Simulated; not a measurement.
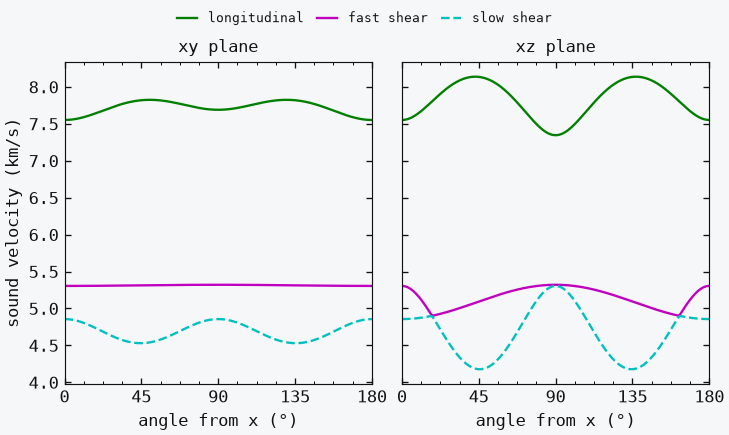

**Figure.** Sound velocities against the direction of travel in the xy and xz planes, from the elastic constants and the density for TiAl₂, space group Cmmm (No. 65).

Along x the longitudinal wave runs at 7.55 km/s and the transverse ones at 5.31 and 4.86 km/s; along y the longitudinal wave runs at 7.69 km/s and the transverse ones at 5.32 and 4.86 km/s; along z the longitudinal wave runs at 7.35 km/s and the transverse ones at 5.32 and 5.31 km/s; along x + y they run at 7.82, 5.31 and 4.53 km/s (density 3.62 g/cm³). Over all directions E runs from 157 to 225 GPa, a ratio of 1.43. E is 171 GPa along x, 183 GPa along y and 157 GPa along z, and 224 GPa along the body diagonal x + y + z. The Hill averages are K = 114 GPa and G = 84 GPa, Poisson's ratio 0.20; K/G = 1.36, below Pugh's empirical 1.75, a sign of brittle behaviour.

How it was computed, with an electronic-structure code: elastic stress-strain coefficients at zero temperature from small strains of the given cell, Voigt order xx yy zz yz xz xy, Cartesian axes of the cell vectors; plane waves with PAW datasets, Γ-centred k mesh. Level: PBEsol, no spin polarisation.

```csv
setting,value
wave cutoff,420 eV
k mesh,10×10×10
occupations,Fermi–Dirac
smearing width,0.15 eV
ions,relaxed
strain amplitude,0.005
```

Structure:
```yaml
crystal:
  lattice:
    - [1.95361, -6.03121, 0.00000]
    - [1.95361, 6.03121, 0.00000]
    - [0.00000, 0.00000, 3.96782]
  atoms:
    - { symbol: Ti, position: [0.65629, 0.34371, 0.00000] }
    - { symbol: Ti, position: [0.34371, 0.65629, 0.00000] }
    - { symbol: Al, position: [0.00000, 0.00000, 0.00000] }
    - { symbol: Al, position: [0.82714, 0.17286, 0.50000] }
    - { symbol: Al, position: [0.17286, 0.82714, 0.50000] }
    - { symbol: Al, position: [0.50000, 0.50000, 0.50000] }
```

Limits of the calculation: metal sensitive to the k mesh.
